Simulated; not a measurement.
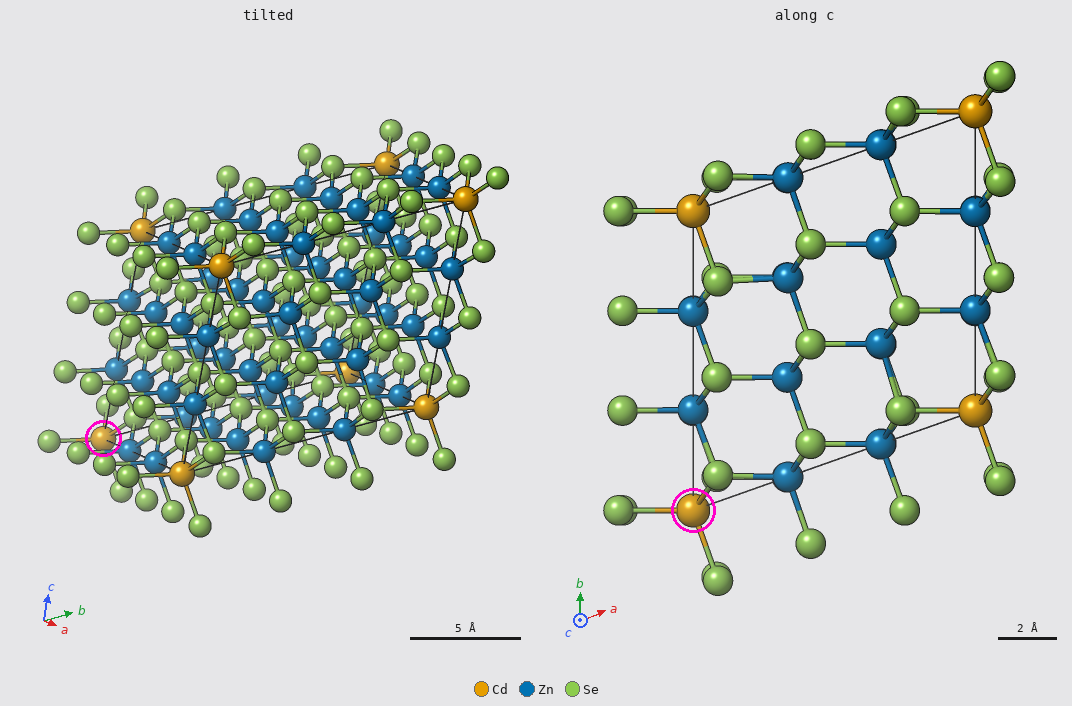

A ball-and-stick rendering, viewed slightly off an axis and along the c axis. Atoms at the boundary of the simulation cell (the box) are drawn once for each face, edge or corner they touch. Every bond is drawn to its end, so some atoms lie outside the box.

The lattice constants are a = 12.023 Å, b = 12.023 Å, c = 12.023 Å, α = 60.00°, β = 60.00°, γ = 60.00°.

The composition is Zn26CdSe27.

**Which crystal system and lattice type is this?**

Face-centred cubic.

**One atom is circled. What is it, and what surrounds it?**

It is the only cadmium atom in the cell, bonded to four Se in a tetrahedral arrangement at about 2.6 Å.

**What is the coordination of Zn?**

Four Se in a tetrahedral arrangement at about 2.4 Å.

**State the coordination numbers.**

Numbers of bonded neighbours, as drawn: Se 4.

Starting structure: a structure as deposited in the Crystallography Open Database, repeated into a supercell with a point defect put in. The atoms were relaxed in a fixed cell with DFT, PBE, plane-wave PAW, scalar-relativistic, frozen cores.

The run behind this (54 atoms in its input) took 4.3 min on 4 threads of Intel Xeon Platinum 8488C (Sapphire Rapids), with a peak memory of 5.6 GiB. The command was `dft run input.yaml --threads 4 --pin off --max-ram 8192MiB --backend cpu --events-out ev --progress --plain --runs-dir out`. The host was shared, and the program was a development build.
